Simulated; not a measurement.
CaAlSiH: GW calculation

The run: GW calculation of CaAlSiH (4 atoms in the cell). Method and program: G0W0 on PBE, plane waves, PAW, no spin polarisation.

The structure derives from a Materials Project entry. The geometry comes from this level: r2SCAN. It belongs to a series of runs on one base structure; here: starting point.

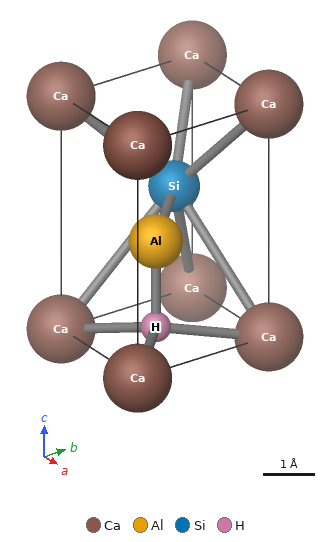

*The structure (ball-and-stick view of the cell of the calculation, seen slightly off an axis).*

**Key numbers**

```csv
quantity,value
outcome,converged
space group (tolerance 0.01 Å),P3m1 (156)
electrons treated,18
free energy,−3007.6136 eV
Fermi energy,6.816 eV
gap on the k-point mesh,0.40 eV
quasiparticle gap on the mesh,0.97 eV
hardware,"2 threads of Arm Neoverse V1, 24 GiB of memory available, shared host"
wall time,7.4 min (CPU time 14 min)
peak memory,0.77 GiB
```

**Notes**

The GW levels are not extrapolated in basis or mesh.

**The input**
```yaml
crystal:
  lattice:
    - [4.1278463541, 0.0, 0.0]
    - [-2.063923177, 3.5748198056, 0.0]
    - [0.0, 0.0, 4.7241713991]
  atoms:
    - { symbol: Ca, position: [0.0, 0.0, 0.9979356759] }
    - { symbol: Al, position: [0.6666666667, 0.3333333333, 0.4556833954] }
    - { symbol: Si, position: [0.3333333333, 0.6666666667, 0.56420941] }
    - { symbol: H, position: [0.6666666667, 0.3333333333, 0.0888715187] }
kpoints:
  mp_grid: { grid: [6, 6, 4] }
hamiltonian:
  xc: pbe
scf:
  occupations: { method: fixed }
gw:
  n_empty_bands: 262
  ecut_chi: 140
  qp_bands: [v2, c2]
  qp_kpoints: band_edges
  screening: { model: contour_deformation }
```

Command:
```bash
dft run input.yaml --threads 2 --pin off --max-ram 3686MiB --backend cpu --events-out ev --progress --plain --runs-dir out
```

**What the program printed**
```
Engine: dft, aarch64-unknown-linux-gnu
Pseudopotentials: kind: paw
Pseudopotential: Ca, paw, valence charge 10, recommended cutoff 420 eV (normal), Ca.paw
Pseudopotential: Al, paw, valence charge 3, recommended cutoff 420 eV (normal), Al.paw
Pseudopotential: Si, paw, valence charge 4, recommended cutoff 420 eV (normal), Si.paw
Pseudopotential: H, paw, valence charge 1, recommended cutoff 420 eV (normal), H.paw
Functional definition: PBE
  parameter kappa = 0.804
  parameter beta = 0.06672455060314922
  exchange = pbe_x(kappa = kappa, mu = beta*pi^2/3)
  correlation = pbe_c(beta = beta)
Crystal: 4 atoms, lattice volume = 69.711 Å³
Basis set: ecut = 420 eV, 1347 PW (Γ)
Bands: 13, of which v1, the nominal top of the filled ones, is band 9 counted from 1 (8 counted from 0)
Symmetry: 6 space group operations
Space group: P3m1 (ITA 156), of the structure as read, at distance tolerance 4.1e-5 Å
k-points: 24 of 144 (time reversal used)
Non-local potential: Ca, projectors of the file, l = 0: 3, l = 1: 2, l = 2: 2
Non-local potential: Al, projectors of the file, l = 0: 2, l = 1: 2, l = 2: 1
Non-local potential: Si, projectors of the file, l = 0: 2, l = 1: 2, l = 2: 2
Non-local potential: H, projectors of the file, l = 0: 2, l = 1: 1
PAW form: soft (Blöchl's): semilocal exchange-correlation on the pseudo side does not see the compensation charge
PAW one-centre angular grid: Ca, 110 points (default); XC on 64 Gauss nodes
PAW one-centre angular grid: Al, 110 points (default); XC on 64 Gauss nodes
PAW one-centre angular grid: Si, 110 points (default); XC on 64 Gauss nodes
PAW one-centre angular grid: H, 110 points (default); XC on 64 Gauss nodes
Initial density: superposition of atomic densities (neutral atoms: chi_scale 0, normalization atom), corrected by the library's trained network
Initial wavefunctions: pseudopotential atomic-orbital guess
Functional: x = pbe(κ = 0.804, μ = 0.2195149727645171), c = pbe(β = 0.06672455060314922)
SCF iter   1: F=—  HF=-3007.614264 eV  |F-HF|=—  |Δ(HF+E_count)|=         —  Δρ=2.94e-3  dr2=6.30e-3  ethr=1.77e-3  ⟨swp⟩=4.5  Hψ=1711  notcnv=0  defer=27
preconditioner: auto → none  [insulator: Δε(μ)=0.403 eV  Ē_g=6.792 eV  n_scr=8 (ndim 8)  ℏωp=14.1 eV  f_vac=0.000  ε∞_Penn≈5.3]
SCF iter   2: F=—  HF=-3007.613565 eV  |F-HF|=—  |Δ(HF+E_count)|=   6.98e-4  Δρ=1.32e-3  dr2=1.23e-3  ethr=3.50e-5  ⟨swp⟩=2.2  Hψ=619  notcnv=0  defer=48
SCF iter   3: F=—  HF=-3007.613652 eV  |F-HF|=—  |Δ(HF+E_count)|=   8.63e-5  Δρ=4.03e-4  dr2=3.06e-4  ethr=6.84e-6  ⟨swp⟩=3.0  Hψ=496  notcnv=0  defer=48
SCF iter   4: F=—  HF=-3007.613553 eV  |F-HF|=—  |Δ(HF+E_count)|=   9.84e-5  Δρ=9.20e-5  dr2=6.51e-6  ethr=1.70e-6  ⟨swp⟩=2.5  Hψ=488  notcnv=0  defer=47
SCF iter   5: F=—  HF=-3007.613554 eV  |F-HF|=—  |Δ(HF+E_count)|=   2.62e-7  Δρ=2.59e-5  dr2=7.13e-7  ethr=3.61e-8  ⟨swp⟩=2.3  Hψ=488  notcnv=0  defer=16
SCF iter   6: F=-3007.613553 eV  HF=-3007.613553 eV  |F-HF|=2.64e-9  |Δ(HF+E_count)|=   3.18e-8  Δρ=1.00e-5  dr2=5.99e-8  ethr=5.56e-10  ⟨swp⟩=6.2  Hψ=1799  notcnv=0
SCF 1 converged in 6 iterations: F = -3007.613553 eV  dr2 = 5.99e-8
  greatest PAW one-centre occupation: 0.995 electrons in one spin orbital (limit 2), on the Ca atom at site 0 (counted from 0), in its partial waves of l = 0
```

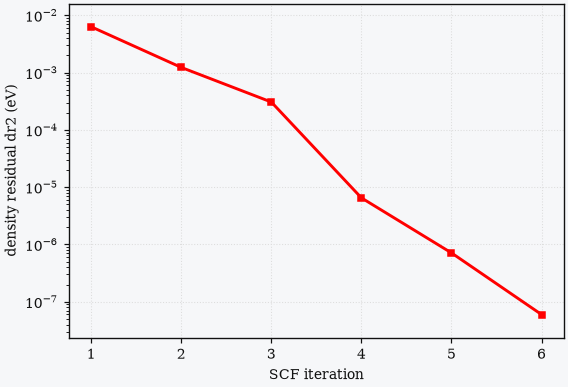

*Convergence of the self-consistent field: density residual dr2 against the SCF iteration.*

The residual falls at every step.

```
NSCF: frozen V_eff on 24 k-points
G₀W₀ screening: q 1/24
G₀W₀ screening: q 2/24 (q-point 16)
G₀W₀ screening: q 3/24 (q-point 18)
G₀W₀ screening: q 4/24 (q-point 19)
G₀W₀ screening: q 5/24 (q-point 20)
G₀W₀ screening: q 6/24 (q-point 21)
G₀W₀ screening: q 7/24 (q-point 4)
G₀W₀ screening: q 8/24 (q-point 5)
G₀W₀ screening: q 9/24 (q-point 6)
G₀W₀ screening: q 10/24 (q-point 7)
G₀W₀ screening: q 11/24 (q-point 8)
G₀W₀ screening: q 12/24 (q-point 9)
G₀W₀ screening: q 13/24 (q-point 10)
G₀W₀ screening: q 14/24 (q-point 11)
G₀W₀ screening: q 15/24 (q-point 13)
G₀W₀ screening: q 16/24 (q-point 15)
G₀W₀ screening: q 17/24
G₀W₀ screening: q 18/24 (q-point 23)
G₀W₀ screening: q 19/24 (q-point 12)
G₀W₀ screening: q 20/24 (q-point 14)
G₀W₀ screening: q 21/24 (q-point 2)
G₀W₀ screening: q 22/24
G₀W₀ screening: q 23/24 (q-point 24)
G₀W₀ screening: q 24/24 (q-point 3)
G₀W₀ self-energy: k 1/11
G₀W₀ self-energy: k 2/11
G₀W₀ self-energy: k 3/11
G₀W₀ self-energy: k 4/11
G₀W₀ self-energy: k 5/11
G₀W₀ self-energy: k 6/11
G₀W₀ self-energy: k 7/11
G₀W₀ self-energy: k 8/11
G₀W₀ self-energy: k 9/11
G₀W₀ self-energy: k 10/11
G₀W₀ self-energy: k 11/11
SCF converged after 6 iterations
Free energy (F): -3007.613553 eV
Harris-Foulkes:  -3007.613553 eV  (|F-HF|=2.64e-9)
Internal energy: -3007.613553 eV  (E = F + TS)
E sigma→0 (E₀):  -3007.613553 eV
Fermi energy:    6.815593 eV
--- Per-component energies (eV) ---
  E_band       = -134.768672
  E_kinetic    = 354.866048
  E_local      = -829.503477  (includes V_loc(G=0)·N_el)
  E_nonlocal   = 101.573414
  E_hartree    = 284.403118
  E_xc         = -241.552524
  E_vxc        = -259.058882  (∫ρ·V_xc dr)
  E_paw        = -1839.206277  (= ΣΔE_a)
  E_vpaw       = -71.451446  (= ΣTr[D̂ρ^β])
  E_aug_tail   = -0.001211  (compensation charges beyond the density's cutoff)
  E_ewald      = -838.192644
  E_smearing   = -0.000000  (= −TS)
  E_closure    = -0.000000  (closes the sum)
  Σ components = -3007.613553   (vs F -3007.613553, Δ=0.00e0)
--- Band table (eV; the first three rows and the last of 24) ---
  k-point 0: bands = ["-34.3524", "-15.4200", "-15.3219", "-15.3219", "-3.0913", "2.2332", "4.9491", "6.0104", "6.0104", "8.4627", "9.5041", "9.5041", "10.2923"]
  k-point 1: bands = ["-34.3522", "-15.4289", "-15.3214", "-15.3214", "-2.8181", "1.1884", "5.9568", "6.2035", "6.2035", "8.6971", "8.6971", "8.8637", "9.8483"]
  k-point 2: bands = ["-34.3520", "-15.4377", "-15.3208", "-15.3208", "-2.4512", "0.3230", "6.4497", "6.4497", "6.8156", "8.3323", "8.3323", "9.1419", "9.1419"]
  k-point 23: bands = ["-34.3463", "-15.4192", "-15.3804", "-15.3699", "-0.4284", "0.5809", "2.3912", "3.3448", "5.0181", "8.2756", "10.4262", "10.8709", "10.9708"]
--- G₀W₀: contour deformation, 8 samples at zero and on the imaginary axis and 1 off it, 144 q-points, 262 empty bands' worth ---
  eigenvalues of the whole cell's RPA ε∞ on this k-mesh (on a slab, of 1 + 4πα/V) = 11.7581, 16.1143, 16.1143; static W/v taken at q = 0 is 0.069783
  gw.qp_kpoints: band_edges: 11 of 24 stored k-points solved, in 1 pass; an edge of the gap read off the rows below is read off those points alone
    valence top: of the k-points left out ik 1 came nearest to being solved in a further pass, in band 9 (counted from 1, as in the quasiparticle table): it holds the edge there only if its correction is more favourable than any solved in that band by at least 0.435 eV; those differ by 0.177 eV
    conduction bottom: of the k-points left out ik 13 came nearest to being solved in a further pass, in band 10 (counted from 1, as in the quasiparticle table): it holds the edge there only if its correction is more favourable than any solved in that band by at least 0.666 eV; those differ by 0.431 eV
    ik  band        ε_KS         Σx   Σc(E_QP)       V_xc       Z   E_QP_lin       E_QP  E_QP is
     2     8      6.4497   -13.4406     0.6672   -12.3202  0.7399     5.9934     5.9965  root
     2     9      6.8156   -12.7368     0.6887   -11.5588  0.7402     6.3227     6.3263  root
     2    10      8.3323    -7.0943    -4.2561   -11.7907  0.7447     8.7765     8.7725  root
     2    11      8.3323    -7.0943    -4.2561   -11.7907  0.7447     8.7765     8.7725  root
     3     8      5.1421   -12.4436     1.3098   -10.7290  0.7099     4.7318     4.7373  root
     3     9      5.6912   -13.3120     0.9708   -11.9050  0.7330     5.2511     5.2549  root
     3    10      8.3299    -6.5348    -4.0647   -10.7634  0.7481     8.4943     8.4937  root
     3    11      9.6874    -7.1206    -4.9013   -12.5097  0.7239    10.1819    10.1753  root
     4     8      5.7879   -13.2840     0.9081   -11.9382  0.7344     5.3466     5.3502  root
     4     9      6.1670   -12.6780     0.7986   -11.4366  0.7349     5.7207     5.7243  root
     4    10      8.3453    -6.5160    -4.2186   -11.0490  0.7449     8.6618     8.6597  root
     4    11      8.8399    -7.1133    -4.6952   -12.4207  0.7382     9.4613     9.4521  root
     5     8      5.8039   -13.2051     0.8242   -11.9712  0.7345     5.3912     5.3942  root
     5     9      6.1249   -12.4161     0.8078   -11.1993  0.7349     5.7127     5.7159  root
     5    10      8.4073    -6.9786    -4.1774   -11.4372  0.7446     8.6901     8.6885  root
     5    11      9.0716    -7.1770    -4.6988   -12.4643  0.7367     9.6690     9.6600  root
     7     8      5.2147   -13.5885     1.2903   -11.8147  0.7263     4.7258     4.7311  root
     7     9      5.6101   -12.0578     0.8508   -10.8438  0.7258     5.2436     5.2469  root
     7    10      7.5942    -6.7753    -3.7081   -10.6050  0.7527     7.7161     7.7159  root
     7    11      8.9665    -6.4991    -4.3099   -11.0270  0.7427     9.1854     9.1844  root
     8     8      5.1735   -13.5048     1.2519   -11.7974  0.7259     4.7132     4.7179  root
     8     9      5.8067   -12.3302     0.9222   -10.9766  0.7300     5.3711     5.3753  root
     8    10      7.5335    -6.6452    -3.7849   -10.5929  0.7534     7.6967     7.6963  root
     8    11      9.0150    -6.6936    -4.4142   -11.3755  0.7424     9.2843     9.2827  root
    11     8      5.0228   -13.7032     1.4099   -11.7963  0.7236     4.5199     4.5259  root
    11     9      5.9826   -11.8709     0.5233   -11.0266  0.7334     5.6598     5.6617  root
    11    10      7.2205    -7.1135    -3.3928   -10.5852  0.7530     7.2995     7.2994  root
    11    11      8.8480    -6.9230    -4.1601   -11.2068  0.7422     8.9721     8.9718  root
    12     8      4.9275   -13.6169     1.3915   -11.7668  0.7217     4.4636     4.4688  root
    12     9      5.3729   -12.1361     1.1066   -10.6264  0.7201     4.9647     4.9698  root
    12    10      7.3419    -6.7058    -3.6711   -10.4567  0.7553     7.4218     7.4217  root
    12    11      9.3612    -6.7698    -4.5224   -11.6027  0.7333     9.6742     9.6717  root
    17     8      4.3226   -13.9787     1.7829   -11.6970  0.7118     3.8175     3.8239  root
    17     9      5.9505   -12.1797     0.6724   -11.1615  0.7307     5.6024     5.6047  root
    17    10      7.9345    -6.7940    -3.9494   -11.0224  0.7488     8.2150     8.2136  root
    17    11      8.7580    -6.3465    -4.3823   -11.0659  0.7438     9.0977     9.0951  root
    21     8      4.1462   -14.5570     2.0473   -11.9648  0.7111     3.5937     3.6013  root
    21     9      6.0564   -12.1588     0.5802   -11.2666  0.7310     5.7425     5.7443  root
    21    10      7.6918    -6.7592    -3.8712   -10.9028  0.7522     7.9655     7.9642  root
    21    11      9.1511    -6.1836    -4.5951   -11.1769  0.7374     9.5534     9.5493  root
    23     8      3.3448   -13.8338     2.3090   -11.0590  0.6891     2.8738     2.8789  root
    23     9      5.0181   -12.4849     1.5775   -10.4426  0.7078     4.5453     4.5533  root
    23    10      8.2756    -5.4977    -4.1013    -9.6082  0.7579     8.2847     8.2847  root
    23    11     10.4262    -7.9083    -5.9610   -14.8109  0.6973    11.3987    11.3678  root
```

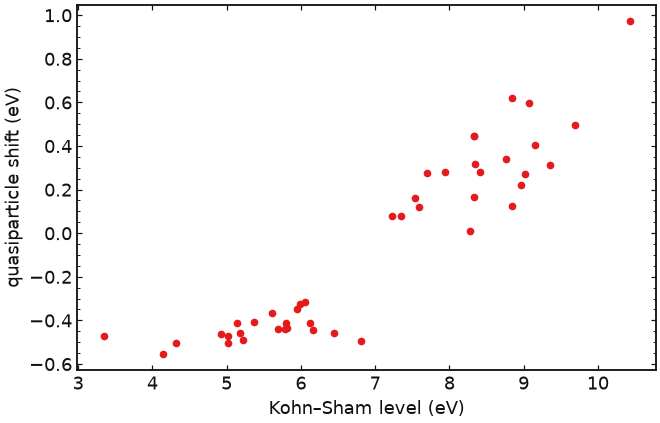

*Quasiparticle corrections (linearised) against the Kohn–Sham levels, for the bands and k-points computed.*

On this mesh the gap goes from 0.40 to 0.97 eV.
